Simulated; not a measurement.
Given this structure:

```
CELL_PARAMETERS angstrom
5.47035 0.00000 0.00000
-2.73517 6.11603 0.00000
0.00000 0.00000 26.00886
ATOMIC_POSITIONS crystal
Al 0.70000 0.40000 0.28836
P 0.80000 0.10000 0.31188
Al 0.40000 0.80000 0.33539
P 0.50000 0.50000 0.35891
Al 0.10000 0.20000 0.38242
P 0.20000 0.90000 0.40594
Al 0.80000 0.60000 0.42945
P 0.90000 0.30000 0.45297
Al 0.50000 0.00000 0.47648
P 0.60000 0.70000 0.50000
Al 0.20000 0.40000 0.52352
P 0.30000 0.10000 0.54703
Al 0.90000 0.80000 0.57055
P 0.00000 0.50000 0.59406
Al 0.60000 0.20000 0.61758
P 0.70000 0.90000 0.64109
Al 0.30000 0.60000 0.66461
P 0.40000 0.30000 0.68812
Al 0.00000 0.00000 0.71164
```

Q: What does this file describe?

A: Its composition is Al₁₀P₉. Atoms per cell: 19 (10 Al, 9 P). The coordination, counted out to bonding distance, is Al 2 to 4 (mean 3.4) and P 3 to 4 (mean 3.8). The contacts within bonding distance build Al10P9 layers parallel to (001).

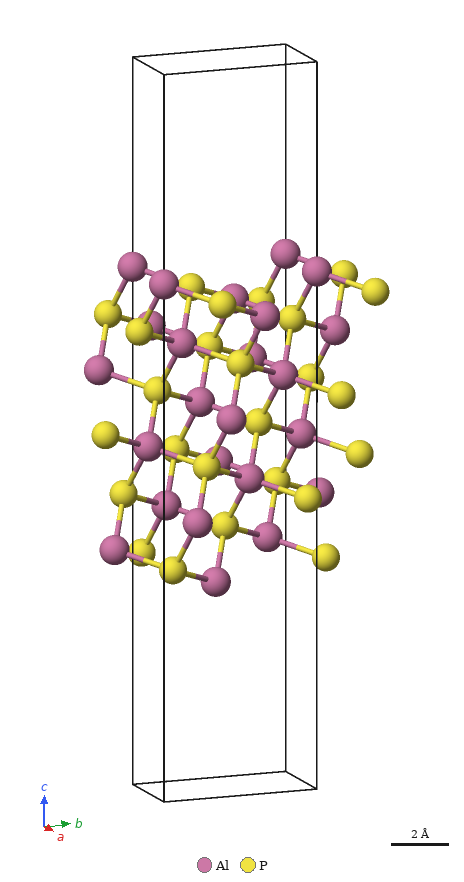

The crystal in a ball-and-stick representation, seen slightly off an axis. The box is the simulation cell; atoms on or close to its faces, edges and corners are drawn wherever they repeat. Every bond is drawn to its end, so some atoms lie outside the box. Colours: aluminium pink, phosphorus yellow.

The starting point was a structure based on an entry of the Crystallography Open Database, from which, or from its relaxed cell, a slab was cut. Earlier steps of the study may have refined or changed the cell and positions. It was run through an electronic-structure code as a DFT input.

At this level of theory the cell isn't at rest (force components up to 0.9 eV/Å), so its distances can differ from those at equilibrium, the more so the softer the solid.

The PBEsol single point behind this (19 atoms in its input) took 62 s of wall time on 2 threads (processor not recorded). The program was a development build.
